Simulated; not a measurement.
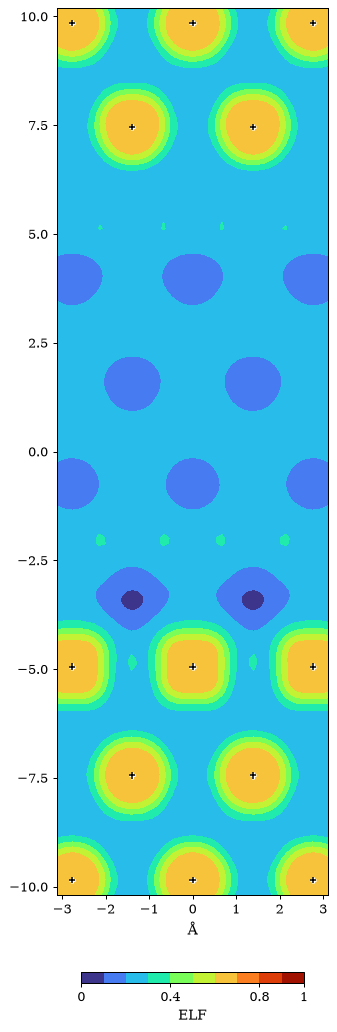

The ELF on a plane through atoms (crosses mark nuclei in the plane).

These are results of DFT PBEsol, scalar-relativistic, plane waves, PAW, not measurements.

Candidates:
A. WO3, a = 5.31 Å, b = 5.31 Å, c = 3.93 Å, α = 90.00°, β = 90.00°, γ = 90.00°. Space group P4/nmm; a cell that goes back to a database of computed crystals (as listed there, or changed since), not necessarily the ambient phase.
B. Pt (interface cell), a = 2.77 Å, b = 6.79 Å, c = 19.69 Å, α = 90.00°, β = 90.00°, γ = 90.00°. 
C. Ti (slab), a = 4.52 Å, b = 5.31 Å, c = 24.86 Å, α = 90.00°, β = 90.00°, γ = 115.15°. Computed without spin polarisation.

### Which candidate gave the map?

Candidate B: Pt on the (010) plane of the calculation cell, which holds Pt. Pt–Pt (2.77 Å): the ELF is about 0.30 at the midpoint; no shared electron pair shows on this line. Pt–Pt (2.86 Å): the ELF is about 0.25 at the midpoint: no shared electron pair shows on this line.

Wall times: PBEsol cell relaxation (2 runs, 8 to 24 atoms), 92 s to 30 min each on 4 threads; PBEsol relaxation (15 atoms), 29 min on 2 threads. They ran on Arm Neoverse N1 or Intel Xeon at 2.5 GHz (Skylake/Cascade Lake). Each time covers all that its run computed. The hosts were shared with other jobs. The program was a development build.
